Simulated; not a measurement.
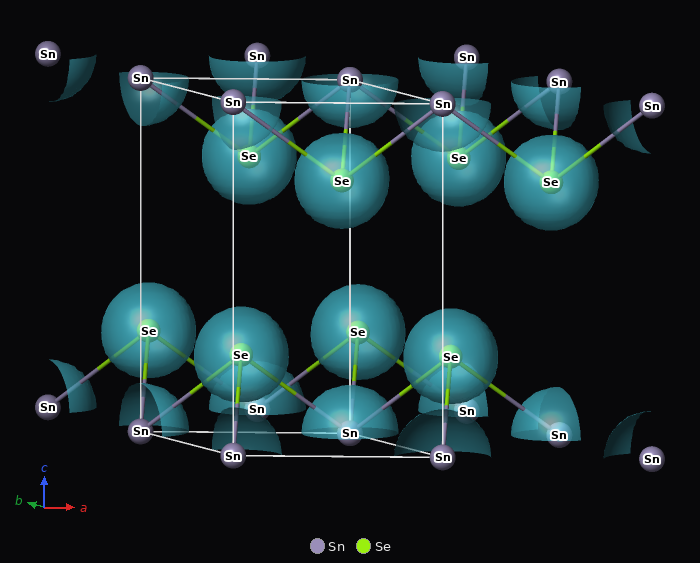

*SnSe2. Isosurface of the valence charge density (pseudo) at 0.8 e/Å³ (cyan), seen at an oblique angle. Sticks mark near contacts.*

Space group P-3m1.

These are results of DFT r2SCAN, scalar-relativistic, plane waves, PAW, not measurements.

In a PAW calculation such maps are meaningful between the atoms, not at the nuclei.

Q: Which contacts does the surface bridge?

A: At this value the density breaks into separate islands; it holds about 70 % of the electrons treated as valence (semicore included). It bridges none of the near contacts. It is pinched off along the sampled Sn–Se (2.72 Å) contacts. On the grid the lowest density along these lines, outside the cores, is 0.38 e/Å³ (Sn–Se, 2.72 Å).

Q: Metal or insulator at this level of theory?

A: It is gapped, with a Kohn–Sham gap of 1.0 eV at the computed k-points, an upper bound to the gap of this method.

Cost: the r2SCAN single point behind this (3 atoms in its input) took 33 s of wall time on one thread of Arm Neoverse V2, with a peak memory of 0.67 GiB. The host was shared with other jobs. The program was a development build.
